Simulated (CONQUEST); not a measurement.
## SnSb: 7 runs along one coordinate

System: SnSb (R-3m, 12 atoms in the cell).
Method: Kohn-Sham DFT of a periodic cell, PBE, PseudoDojo NC PBE, no spin polarisation (CONQUEST 1.3).

The 7 runs differ only in the geometry, by an even scaling of the cell at fixed fractional positions. The structure derives from an entry of the Crystallography Open Database.

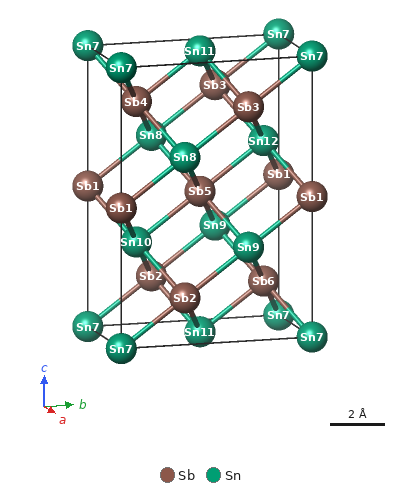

Figure 1. The structure of run 4 (ball-and-stick view of the cell of the calculation, seen slightly off an axis; atoms are numbered from 1 in the order of the input).

## Input of run 4
```
IO.Title SnSb
IO.Coordinates coords.dat
IO.FractionalAtomicCoords T
IO.Iprint 2
IO.Iprint_init 1
General.NumberOfSpecies 2
General.PseudopotentialType hamann
AtomMove.TypeOfRun static
AtomMove.FullStress T
Grid.PointsAlongX 48
Grid.PointsAlongY 72
Grid.PointsAlongZ 100
DM.SolutionMethod diagon
Diag.MPMesh T
Diag.GammaCentred T
Diag.MPMeshX 5
Diag.MPMeshY 3
Diag.MPMeshZ 2
Diag.kT 0.00183747
minE.SCTolerance 1e-6
SC.MaxIters 100
IO.AtomChargeOutput T
%block ChemicalSpeciesLabel
1 121.750 Sb
2 118.710 Sn
%endblock
```

Command:
```bash
Conquest
```

Lattice vectors (Å) and fractional positions of run 4:
```
   4.306829    0.000000    0.000000
   0.000000    7.459647    0.000000
   0.000000    0.000000   10.721242
Sb  0.000000  0.000000  0.500000
Sb  0.000000  0.333333  0.166667
Sb  0.000000  0.666667  0.833333
Sb  0.500000  0.166667  0.833333
Sb  0.500000  0.500000  0.500000
Sb  0.500000  0.833333  0.166667
Sn  0.000000  0.000000  0.000000
Sn  0.000000  0.333333  0.666667
Sn  0.000000  0.666667  0.333333
Sn  0.500000  0.166667  0.333333
Sn  0.500000  0.500000  0.000000
Sn  0.500000  0.833333  0.666667
```

Run 3 has the same physical settings and fractional positions; its lattice vectors (Å) are:
```
   4.277924    0.000000    0.000000
   0.000000    7.409581    0.000000
   0.000000    0.000000   10.649285
```

## Results, with one run withheld

```csv
run,volume per atom (Å³),"free energy per atom, from the lowest run given (meV)",pressure (GPa)
1,26.982,51.23,6.64
2,27.556,30.65,4.92
3,28.130,?,?
4,28.704,6.33,2.00
5,29.278,1.24,0.84
6,29.852,0.00,−0.13
7,30.426,2.68,−1.34
```

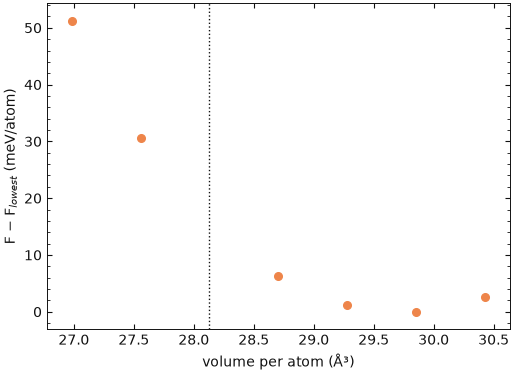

Figure 2. Free energy per atom of the runs given; the dotted line marks run 3.

Estimate the energy of run 3 from the others.

A cubic polynomial in V^(−2/3) (the Birch–Murnaghan form), fitted to the 6 runs given, misses them by at most 0.11 meV per atom. With x = V^(−2/3) − 0.10654 Å⁻², it reads F = 5.6472 + 4853.9 x + 1.0596e+06 x² + 5.186e+06 x³ (meV per atom). At run 3 it gives 15.94 meV per atom, and the run itself gives 15.55. The slope of the fit gives a pressure −dF/dV of 3.38 GPa there, and the run prints 3.44 GPa. The two needn't agree exactly: the fit is approximate, and the printed stress carries an error of its own. The fit has its minimum at 29.726 Å³ per atom, where V d²F/dV² gives 53.2 GPa. Cell shape and fractional positions are held, so this is the stiffness under even scaling; the relaxed bulk modulus wasn't computed.

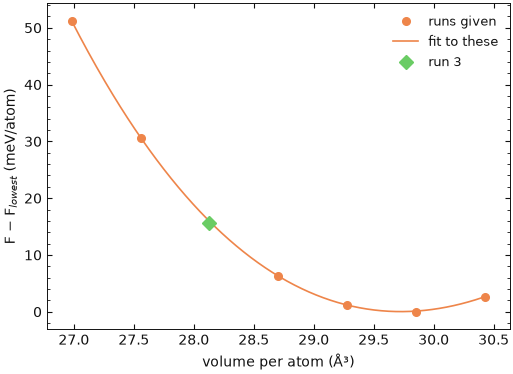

Figure 3. The fit and the withheld run.

## Some lines of the output (run 3)
```
[...]
          DFT Total Energy                 :     -1018.417536612621575 Ha
          Free Energy (E-TS)               :     -1018.438230569012603 Ha
          DFT Total Energy                 :     -1018.434221433023026 Ha
          Free Energy (E-TS)               :     -1018.437133284473589 Ha
          DFT Total Energy                 :     -1018.435010720841319 Ha
          Free Energy (E-TS)               :     -1018.437156235789303 Ha
          DFT Total Energy                 :     -1018.435058012396098 Ha
          Free Energy (E-TS)               :     -1018.437168919011469 Ha
          DFT Total Energy                 :     -1018.435030794266368 Ha
          Free Energy (E-TS)               :     -1018.437166400620413 Ha
          DFT Total Energy                 :     -1018.435056435269303 Ha
      | Free Energy as E-TS      =     -1018.437166400620413 Ha
      |* DFT total energy        =     -1018.435056435269303 Ha
    force: Average pressure:      3.43674825 GPa
```

Notes: With a small basis of atomic orbitals these values can differ much from converged plane-wave results.

Time and hardware: 7 timed runs behind this (PBE equation of state) took 93 s to 1.9 min of wall time each (median 1.7 min), on one thread of Intel Xeon Platinum 8488C (Sapphire Rapids). The hosts were shared with other jobs.
